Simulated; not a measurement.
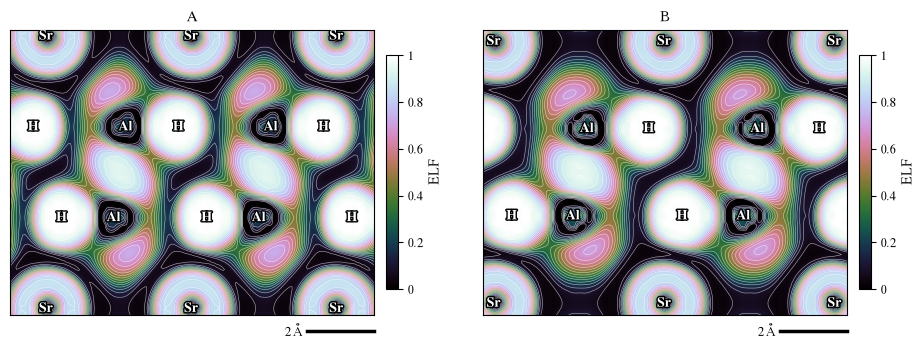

SrAl2H2. The electron localisation function of two cells that differ in size and shape, on the (110) plane of each (indices in the axes of the calculation cell), at one length scale and on one colour scale: B has 18.1 Å³ an atom and A 16.7.

Space group P-3m1.

Theory: DFT r2SCAN, scalar-relativistic, plane waves, PAW.

The larger cell:

```
CELL_PARAMETERS angstrom
4.52530 0.00000 0.00000
-2.26265 3.91902 0.00000
0.00000 0.00000 5.09911
ATOMIC_POSITIONS crystal
Sr 0.00000 0.00000 0.00000
Al 0.33333 0.66667 0.45890
Al 0.66667 0.33333 0.54110
H 0.33333 0.66667 0.09760
H 0.66667 0.33333 0.90240
```

The smaller cell: a = 4.706 Å, b = 4.706 Å, c = 4.344 Å, α = 90.00°, β = 90.00°, γ = 120.00°.

> What changes from the larger cell to the smaller?

From the larger cell to the smaller, Sr–H goes from 2.66 to 2.75 Å, and the density at its midpoint from 0.13 to 0.11 e/Å³; Al–H goes from 1.84 to 1.57 Å, and the density at its midpoint from 0.3 to 0.39 e/Å³, the ELF there from 0.85 to 0.90; the pressure goes from −3.2 to 1.1 GPa.

Timing: of two timed runs behind this (r2SCAN single point; inputs of 5 atoms), the shorter took 35 s of wall time and the longer 45 s, on one thread of Arm Neoverse V1. The hosts were shared with other jobs. The program was a development build.
